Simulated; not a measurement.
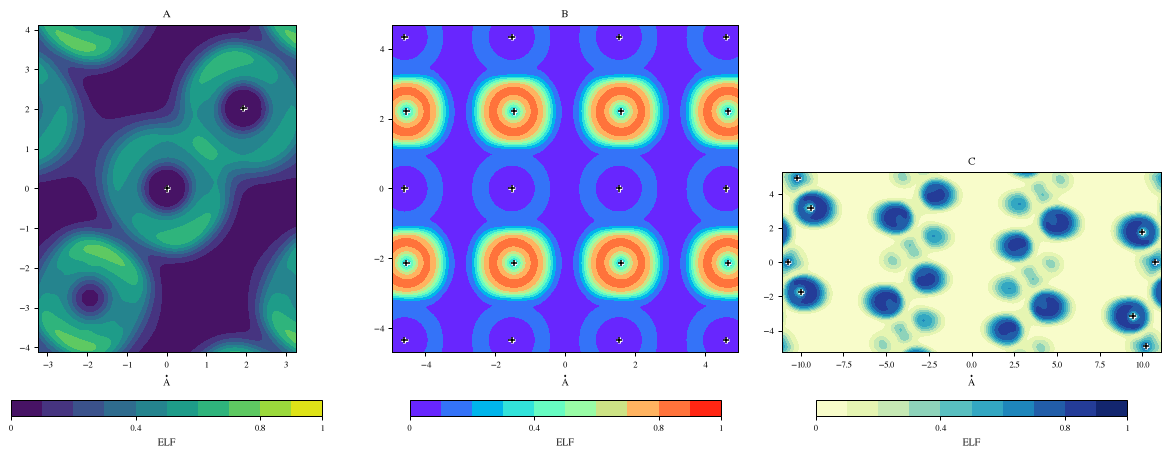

The electron localisation function of 3 systems, each on a plane through atoms (crosses mark nuclei in the plane).

Theory: Kohn-Sham DFT of a periodic cell, PBE, built-in PAW.

System 1: NiO2, the (111) plane of the conventional cell. Space group R-3m; a structure from a database of computed crystals, not necessarily the ambient phase; not relaxed (largest force 0.7 eV/Å); computed pressure about −6 GPa in this cell; the program warned that a starting moment wasn't kept; spin-polarised, but the moments vanished.

System 2: ZnO, the (011̄) plane of the conventional cell. Space group P1; a structure from a database of computed crystals, not necessarily the ambient phase; changed on purpose from its base cell (atoms moved at random by about 0.05 A).

```
Zn O
1.0
    -2.16944    0.00000   -2.16944
    -2.16944    2.16944    0.00000
     0.00000    2.16944   -2.16944
Zn O
1 1
Cartesian
  -2.1417 4.2915 -2.1773
  -2.2455 2.1586 -2.1554
```

System 3: Te, the (110) plane of the conventional cell. Space group P3₂21; not relaxed (largest force 0.5 eV/Å); computed pressure about 5 GPa in this cell.

```
CELL_PARAMETERS angstrom
4.35615 0.00000 0.00000
-2.17808 3.77254 0.00000
0.00000 0.00000 5.79417
ATOMIC_POSITIONS crystal
Te 0.73100 0.73100 0.50000
Te 0.00000 0.26900 0.83333
Te 0.26900 0.00000 0.16667
```

Q: Match each panel to its system.

A: Panel A is system 3, Te: the plane holds Te. Te–Te (2.80 Å): the ELF peaks at about 0.65 between the atoms. Panel B is system 2, ZnO: the plane holds Zn and O. Zn–O (2.14 Å): the ELF peaks at about 0.80 in the valence shell of O, 0.6 Å from its nucleus, and is about 0.20 at the midpoint: no shared electron pair shows on this line. Panel C is system 1, NiO2: the plane holds Ni and O. Ni–O (1.91 Å): the ELF peaks at about 0.85 in the valence shell of O, 0.6 Å from its nucleus, and is about 0.30 at the midpoint; no localised pair shows between them.

Run times: 3 timed runs behind this (PBE single point; inputs of 2 to 3 atoms) took 3.2 to 24 s of wall time each, on 1 to 2 threads of various Intel Xeon processors. Launch command of the longest: `dft run input.yaml --threads 1 --pin off --max-ram 3584MiB --backend cpu --events-out ev --progress --plain --runs-dir out`. The hosts were shared with other jobs. The program was a development build.
